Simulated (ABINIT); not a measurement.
## Geometry relaxation of MgS (part 3 of 3)

The same run, continued: MgS (2 atoms in the cell); Kohn-Sham DFT of a periodic cell, LDA, HGH LDA, no spin polarisation (ABINIT 10.8.3); cutoff 761.92 eV, 6×6×6 k-mesh, fermi-dirac of 0.05 eV. The structure derives from a Materials Project entry.

Geometry of the input (Å; fractional positions):
```
0.0000  2.8331  2.8331
2.8331  0.0000  2.8331
2.8331  2.8331  0.0000
S  0.2500  0.2500  0.2500
Mg 0.0000  0.0000  0.0000
```

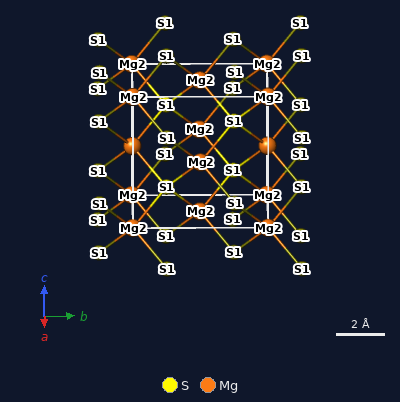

The input geometry (ball-and-stick view of the cell 4 times as large as that of the calculation, set on its symmetry axes, seen at an oblique angle; neighbours outside the cell are drawn fainter; atoms are numbered from 1 in the order of the input). An atom can appear more than once, as a periodic image.

**Key numbers**

```csv
quantity,value
outcome,converged
space group (tolerance 0.01 Å),F-43m (216)
electrons treated,8
free energy,−306.0299 eV
Fermi energy,4.828 eV
gap on the k-point mesh,3.44 eV
pressure,0.00 GPa
final volume,43.00 Å³
largest force (length of the vector) at the end,under 0.001 eV/Å
final cell,"a = 3.932 Å, b = 3.932 Å, c = 3.932 Å, α = 60.00°, β = 60.00°, γ = 60.00°"
hardware,"1 thread of Arm Neoverse V2, 24 GiB of memory available, shared host"
wall time,30 s
peak memory,0.07 GiB
```
